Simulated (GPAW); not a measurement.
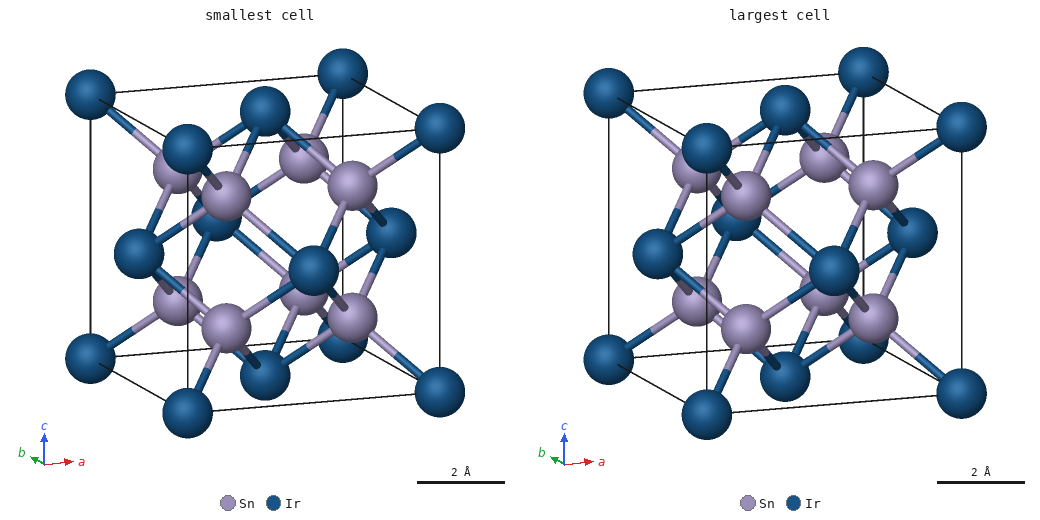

Sn₂Ir, fluorite (CaF₂ type), space group Fm-3m (No. 225), relaxed (cell and atoms, zero pressure) with five choices of dispersion term on top of PBEsol; the smallest and the largest of the relaxed conventional cells are drawn to one scale (sticks follow a distance rule). The start was a structure as deposited in the Crystallography Open Database.

Alike in all runs: GPAW 26.7.0; functional PBEsol; potentials PAW data sets generated in the run's folder for this functional; cutoff 600 eV; k mesh 7 × 7 × 7 on the run's cell of 3 atoms; occupations fermi-dirac, width 0.05 eV; no spin polarisation; no spin-orbit coupling. All runs are metallic.

| level | volume (Å³/atom) | a (Å) |
| --- | --- | --- |
| D3(BJ) | 20.56 | 6.272 |
| D3 | 20.69 | 6.285 |
| D4 | 20.76 | 6.292 |
| D3(BJ)-ATM | 20.64 | 6.280 |
| none | ? | ? |

> What does none give?

Volume 21.14 Å³/atom; a 6.331 Å. That is the largest volume of all.

> Order the levels by the relaxed volume, smallest first.

D3(BJ) (20.56 Å³/atom), D3(BJ)-ATM (20.64 Å³/atom), D3 (20.69 Å³/atom), D4 (20.76 Å³/atom), none (21.14 Å³/atom). Rows within a few tenths of a per cent can't be told apart.

Caveat: later steps reuse the first step's grids; pairwise dispersion terms can overbind metals strongly; spin-orbit coupling is left out, which matters for Ir, if less for volumes and forces than for levels.

Cost: 5 timed runs behind this (inputs of 3 atoms) needed 1.8 to 3.5 min of wall time each (median 2.4 min), on one thread of Arm Neoverse V1. Among them: PBEsol cell relaxation, 1.8 min; PBEsol+D3 cell relaxation, 2 min; PBEsol+D3(BJ) cell relaxation, 2.4 min; PBEsol+D4 cell relaxation, 3.5 min. The times give a sense of scale, and aren't a controlled comparison. The hosts were shared with other jobs.
